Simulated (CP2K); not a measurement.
## ScB$_{2}$: 6 runs along one coordinate

System: ScB$_{2}$ (3 atoms in the cell).
Method: Kohn-Sham DFT of a periodic cell, PBE, GTH-PBE with UZH-TZVP basis, no spin polarisation (CP2K 2026.2).

The 6 runs differ only in the geometry, by an even scaling of the cell at fixed fractional positions. The structure derives from an entry of the Crystallography Open Database.

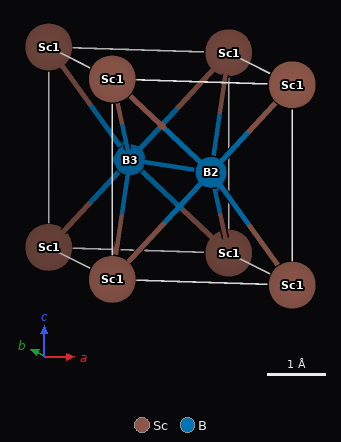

Figure 1. The structure of run 4 (ball-and-stick view of the cell of the calculation, seen slightly off an axis; atoms are numbered from 1 in the order of the input).

## Input of run 4
```
&GLOBAL
  PROJECT scb2_eos
  RUN_TYPE ENERGY_FORCE
  PRINT_LEVEL LOW
&END GLOBAL
&FORCE_EVAL
  METHOD QS
  STRESS_TENSOR ANALYTICAL
  &DFT
    BASIS_SET_FILE_NAME BASIS_MOLOPT_UZH
    POTENTIAL_FILE_NAME POTENTIAL_UZH
    WFN_RESTART_FILE_NAME previous-RESTART.kp
    &MGRID
      CUTOFF 450
      REL_CUTOFF 60
      NGRIDS 4
    &END MGRID
    &QS
      METHOD GPW
      EPS_DEFAULT 1.0E-10
    &END QS
    &KPOINTS
      SCHEME MONKHORST-PACK 10 10 8
      GAMMA_CENTERED T
      SYMMETRY T
      SYMMETRY_BACKEND SPGLIB
    &END KPOINTS
    &SCF
      SCF_GUESS RESTART
      EPS_SCF 1.0E-6
      MAX_SCF 100
      ADDED_MOS 15
      CHOLESKY OFF
      EPS_EIGVAL 1.0E-7
      &DIAGONALIZATION ON
        ALGORITHM STANDARD
      &END DIAGONALIZATION
      &MIXING ON
        METHOD BROYDEN_MIXING
        ALPHA 0.4
        BETA 1.5
        NBUFFER 8
      &END MIXING
      &SMEAR ON
        METHOD FERMI_DIRAC
        ELECTRONIC_TEMPERATURE [K] 580.226
      &END SMEAR
    &END SCF
    &XC
      &XC_FUNCTIONAL PBE
      &END XC_FUNCTIONAL
    &END XC
    &PRINT
      &KPOINTS ON
      &END KPOINTS
      &MULLIKEN ON
      &END MULLIKEN
      &MO ON
        ENERGIES T
        OCCUPATION_NUMBERS T
        &EACH
          QS_SCF 0
        &END EACH
        ADD_LAST NUMERIC
      &END MO
    &END PRINT
  &END DFT
  &SUBSYS
    &CELL
      A 3.1708615351 0.0000000000 0.0000000000
      B -1.5854307676 2.7460466413 0.0000000000
      C 0.0000000000 0.0000000000 3.5433119377
      PERIODIC XYZ
    &END CELL
    &COORD
      Sc  0.0000000000 0.0000000000 0.0000000000
      B   1.5854307677 0.9153488803 1.7716559688
      B   -0.0000000002 1.8306977610 1.7716559688
    &END COORD
    &KIND Sc
      BASIS_SET TZVP-MOLOPT-PBE-GTH-q11
      POTENTIAL GTH-PBE-q11
    &END KIND
    &KIND B
      BASIS_SET TZVP-MOLOPT-PBE-GTH-q3
      POTENTIAL GTH-PBE-q3
    &END KIND
    &PRINT
      &ATOMIC_COORDINATES ON
      &END ATOMIC_COORDINATES
      &CELL ON
      &END CELL
    &END PRINT
  &END SUBSYS
  &PRINT
    &FORCES ON
    &END FORCES
    &STRESS_TENSOR ON
    &END STRESS_TENSOR
  &END PRINT
&END FORCE_EVAL
```

Command:
```bash
OMP_NUM_THREADS=1 cp2k.psmp -i scb2_eos.inp -o scb2_eos.out
```

Run 5 differs from it as follows:
```diff
-      A 3.1708615351 0.0000000000 0.0000000000
-      B -1.5854307676 2.7460466413 0.0000000000
-      C 0.0000000000 0.0000000000 3.5433119377
+      A 3.1914521220 0.0000000000 0.0000000000
+      B -1.5957260610 2.7638786126 0.0000000000
+      C 0.0000000000 0.0000000000 3.5663211014
-      B   1.5854307677 0.9153488803 1.7716559688
-      B   -0.0000000002 1.8306977610 1.7716559688
+      B   1.5957260612 0.9212928708 1.7831605507
+      B   -0.0000000002 1.8425857418 1.7831605507
```

## Results, with one run withheld

| run | volume per atom (Å³) | free energy per atom, from the lowest run given (meV) | pressure (GPa) |
| --- | --- | --- | --- |
| 1 | 9.478 | 17.53 | 11.65 |
| 2 | 9.679 | 5.91 | 6.89 |
| 3 | 9.881 | 0.00 | 2.57 |
| 4 | 10.284 | 3.17 | −4.91 |
| 5 | 10.486 | ? | ? |
| 6 | 10.688 | 23.54 | −11.09 |

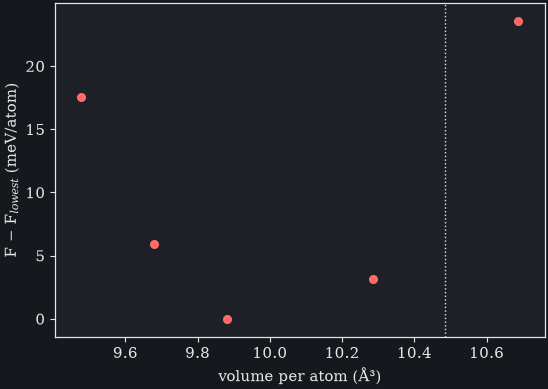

Figure 2. Free energy per atom of the runs given; the dotted line marks run 5.

Estimate the energy of run 5 from the others.

A cubic polynomial in V^(−2/3) (the Birch–Murnaghan form), fitted to the 5 runs given, misses them by at most 0.02 meV per atom. With x = V^(−2/3) − 0.21564 Å⁻², it reads F = −1.0231 + 213.59 x + 2.9066e+05 x² − 1.4162e+05 x³ (meV per atom). At run 5 it gives 11.41 meV per atom, and the run itself gives 11.41. The slope of the fit gives a pressure −dF/dV of −8.12 GPa there, and the run prints −8.15 GPa. The fit has its minimum at 10.012 Å³ per atom, where V d²F/dV² gives 192 GPa. Cell shape and fractional positions are held, so this is the stiffness under even scaling; the relaxed bulk modulus wasn't computed.

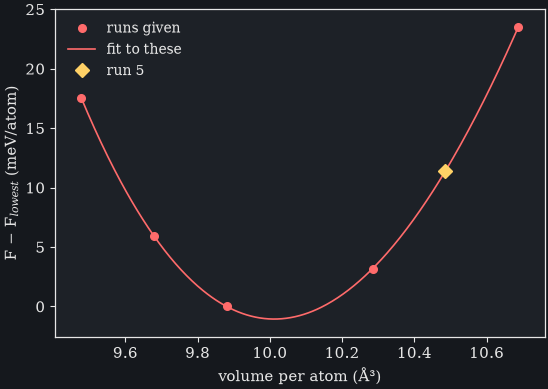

Figure 3. The fit and the withheld run.

## Some lines of the output (run 5)
```
[...]
 CELL| Volume [angstrom^3]:                                            31.457756
 CELL_REF| Volume [angstrom^3]:                                        31.457756
                        Smear method:                                FERMI_DIRAC
  Step     Update method      Time    Convergence         Total energy    Change
  Fermi energy:                                                 0.34484990601968
  Total energy:                                               -52.40159556898157
  Total energy (extrapolated to T->0):                        -52.40143831919468
 MO| E(Fermi):            0.344850 a.u.          9.383843 eV
```

Run times: 6 timed runs behind this (PBE single point; inputs of 3 atoms) took 2.3 to 3.2 min of wall time each (median 2.4 min), on one thread of Intel Xeon Platinum 8488C (Sapphire Rapids). The hosts were shared with other jobs.
